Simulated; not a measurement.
SiO$_{2}$: several calculations on one system

### Relaxation

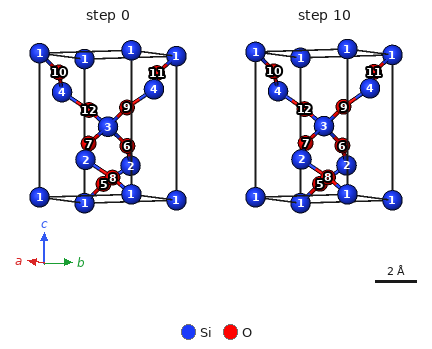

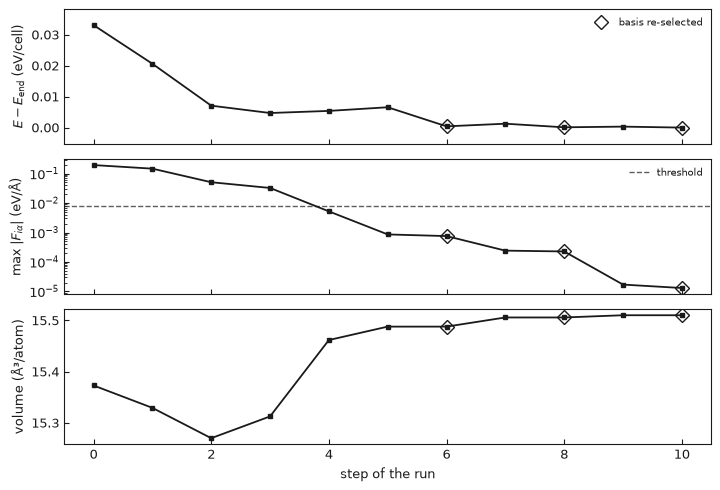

First and last geometry of a relaxation of crystalline SiO2 (set up in I-42d), with the history of the run. The picture is a ball-and-stick view of the cell of the calculation, seen from a free direction.

Case: biaxial strain in the a-b plane of +3.0 %; c and atoms relaxed.

The calculation used DFT LDA, scalar-relativistic, plane waves, PAW.

The input:
```yaml
crystal:
  lattice:
    - [5.0767533574, 0.0, 0.0]
    - [0.0, 5.0767533574, 0.0]
    - [0.0, 0.0, 7.157607569]
  atoms:
    - { symbol: Si, position: [0.0, 0.0, 0.0] }
    - { symbol: Si, position: [0.0, 0.5, 0.25] }
    - { symbol: Si, position: [0.5, 0.5, 0.5] }
    - { symbol: Si, position: [0.5, 0.0, 0.75] }
    - { symbol: O, position: [0.0888544868, 0.25, 0.125] }
    - { symbol: O, position: [0.25, 0.5888544868, 0.375] }
    - { symbol: O, position: [0.75, 0.4111455132, 0.375] }
    - { symbol: O, position: [0.9111455132, 0.75, 0.125] }
    - { symbol: O, position: [0.5888544868, 0.75, 0.625] }
    - { symbol: O, position: [0.75, 0.0888544868, 0.875] }
    - { symbol: O, position: [0.25, 0.9111455132, 0.875] }
    - { symbol: O, position: [0.4111455132, 0.25, 0.625] }
basis:
  ecutwfc: 420
kpoints:
  mp_grid: { grid: [6, 6, 4] }
hamiltonian:
  xc: lda
scf:
  occupations: { method: gaussian, width: 0.02 }
output:
  forces: true
  stress: true
  eigenvalues: true
relax:
  adjacent_minimum: "off"
  f_tol: 0.008
  max_steps: 40
  cell: { stress_tol: 0.015, fix: [a, b, gamma] }
```

Command:
```bash
dft run input.yaml --threads 1 --pin off --max-ram 2560MiB --backend cpu --events-out ev --progress --plain --runs-dir out
```

Did the run converge, and what did it change?

It converged. The largest moves relative to the cell, 0.056 Å, are those of 8 atoms (O5, O6, O7, O8 and others). O6 goes along −b. Si stays in place. The drawn cell changes as follows: a = b unchanged at 5.077 Å, c 7.158 → 7.221 Å (+0.9 %); the volume changes by +0.9 %. Among the contacts that change: Si1–O10 1.617 → 1.607 Å. Bond angles that change, for instance: Si2–O6–Si3 147.6° → 151.6°. The space group stays I-42d (No. 122). Over 7 accepted moves (10 points after the start) the energy falls by 33.1 meV per cell of the calculation. Largest force component: 0.2 eV/Å at the start, under 0.0001 eV/Å at the end. Pressure: −3.11 GPa at the start and −0.72 GPa at the end. At 3 points the geometry stayed and the basis and grid were re-selected for the new cell (energy shift of 6.2 meV per cell of the calculation at most each time).

```
step  E − E(0), meV/atom  largest force component, eV/Å  pressure, GPa  volume, Å³/atom                      note
   0                0.00                         0.1955          -3.11           15.373                          
   1               -1.04                         0.1477          -2.38           15.329                          
   2               -2.17                         0.0511          -0.94           15.270                          
   3               -2.36                         0.0326          -0.78           15.313                          
   4               -2.31                         0.0052          -0.75           15.462                          
   5               -2.21                         0.0009          -0.74           15.488                          
   6               -2.72                         0.0008          -0.69           15.488  same geometry, new basis
   7               -2.65                         0.0002          -0.72           15.506                          
   8               -2.75                         0.0002          -0.72           15.506  same geometry, new basis
   9               -2.73                         0.0000          -0.72           15.510                          
  10               -2.76                         0.0000          -0.72           15.510  same geometry, new basis
```

### Relaxation

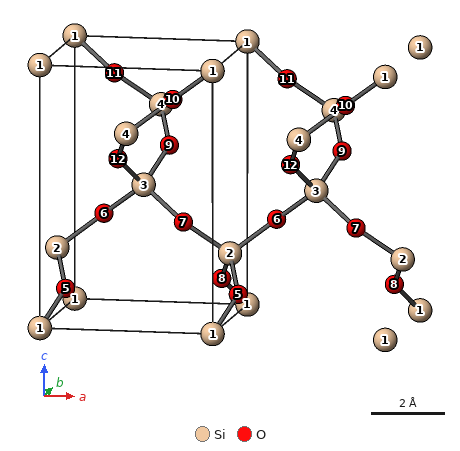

This is the input geometry for a relaxation of crystalline SiO$_{2}$ (set up in I-42d). A ball-and-stick model of the cell of the calculation, repeated 2 × 1 × 1 with one cell outlined, seen slightly off an axis.

Case: biaxial strain in the a-b plane of -1.5 %; c and atoms relaxed.

The calculation used DFT LDA, scalar-relativistic, plane waves, PAW.

Input file:
```yaml
crystal:
  lattice:
    - [4.8549534535, 0.0, 0.0]
    - [0.0, 4.8549534535, 0.0]
    - [0.0, 0.0, 7.3544053331]
  atoms:
    - { symbol: Si, position: [0.0, 0.0, 0.0] }
    - { symbol: Si, position: [0.0, 0.5, 0.25] }
    - { symbol: Si, position: [0.5, 0.5, 0.5] }
    - { symbol: Si, position: [0.5, 0.0, 0.75] }
    - { symbol: O, position: [0.0985467527, 0.25, 0.125] }
    - { symbol: O, position: [0.25, 0.5985467527, 0.375] }
    - { symbol: O, position: [0.75, 0.4014532473, 0.375] }
    - { symbol: O, position: [0.9014532473, 0.75, 0.125] }
    - { symbol: O, position: [0.5985467527, 0.75, 0.625] }
    - { symbol: O, position: [0.75, 0.0985467527, 0.875] }
    - { symbol: O, position: [0.25, 0.9014532473, 0.875] }
    - { symbol: O, position: [0.4014532473, 0.25, 0.625] }
basis:
  ecutwfc: 420
kpoints:
  mp_grid: { grid: [6, 6, 4] }
hamiltonian:
  xc: lda
scf:
  occupations: { method: gaussian, width: 0.02 }
output:
  forces: true
  stress: true
  eigenvalues: true
relax:
  adjacent_minimum: "off"
  f_tol: 0.008
  max_steps: 40
  cell: { stress_tol: 0.015, fix: [a, b, gamma] }
```

Command:
```bash
dft run input.yaml --threads 1 --pin off --max-ram 2560MiB --backend cpu --events-out ev --progress --plain --runs-dir out
```

Question: Where does the relaxation end?

Answer: After 6 accepted moves (8 points after the start) the energy has fallen by 45.8 meV per cell of the calculation. Largest force component: 0.28 eV/Å at the start, under 0.0001 eV/Å at the end. The pressure goes from 3.70 to 0.35 GPa. At 2 points the geometry stayed and the basis and grid were re-selected for the new cell (energy shift of 3.3 meV per cell of the calculation at most each time). The largest moves relative to the cell, 0.047 Å, are those of 8 atoms (O5, O6, O7, O8 and others). O5 goes along +a. Si stays in place. The volume changes by −0.5 %, with a = b unchanged at 4.855 Å, c 7.354 → 7.321 Å (−0.5 %). Some distances before and after: Si1–O10 1.596 → 1.608 Å. Among the angles between lasting bonds that change: Si2–O6–Si3 145.1° → 141.9°. The space group stays I-42d (No. 122).

### Series

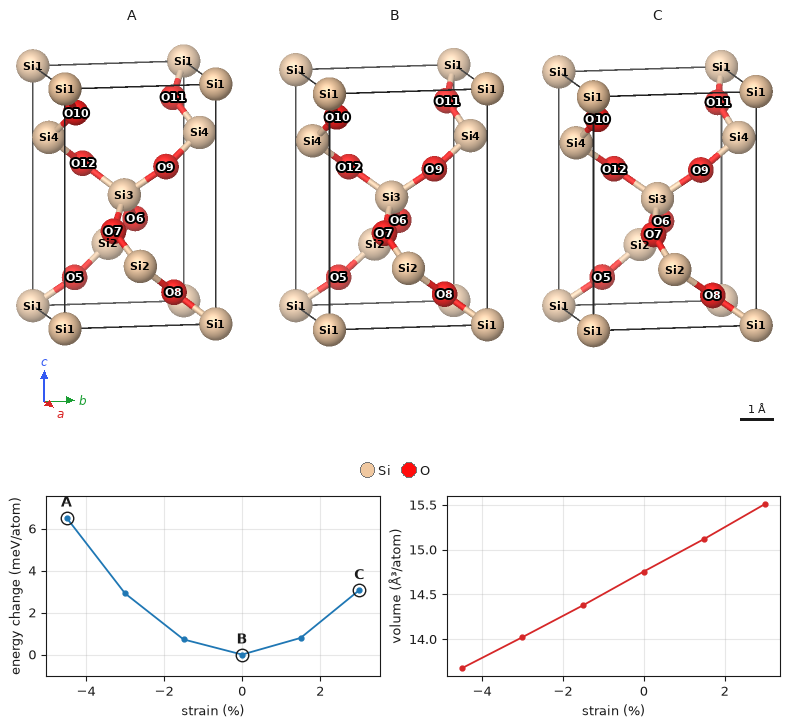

Members of a series of calculations on solid SiO$_{2}$ (set up in I-42d), marked on the first curve. Style: ball-and-stick. Shown: the cell of the calculation, slightly off an axis.

Computed with DFT LDA, scalar-relativistic, plane waves, PAW. Settings: plane-wave cutoff 420 eV; k-point mesh 6 × 6 × 4; occupations gaussian; smearing width 0.02 eV; no spin polarisation.

Which kind of strain is it, and how does the structure respond?

Biaxial strain in the a–b plane, c and atoms relaxed. A (strain −4.5 %): energy change 6.5 meV/atom, volume 13.68 Å³ per atom. B (strain 0.0 %): energy change 0.0 meV/atom, volume 14.76 Å³ per atom. C (strain 3.0 %): energy change 3.1 meV/atom, volume 15.51 Å³ per atom. The rest compares A with C. Cell: a = b 4.707 → 5.077 Å (+7.9 %), c 7.407 → 7.221 Å (−2.5 %). Volume +13.4 %. 

Wall time of the runs with 12 atoms in the input, where recorded: LDA single point, 23 s on one thread of virtual AMD Turin (Zen 5); LDA cell relaxation (5 runs), 3.5 to 4.6 min each on one thread of Intel Xeon Platinum 8375C (Ice Lake). This isn't a like-for-like benchmark. The hosts were shared with other jobs. The program was a development build.
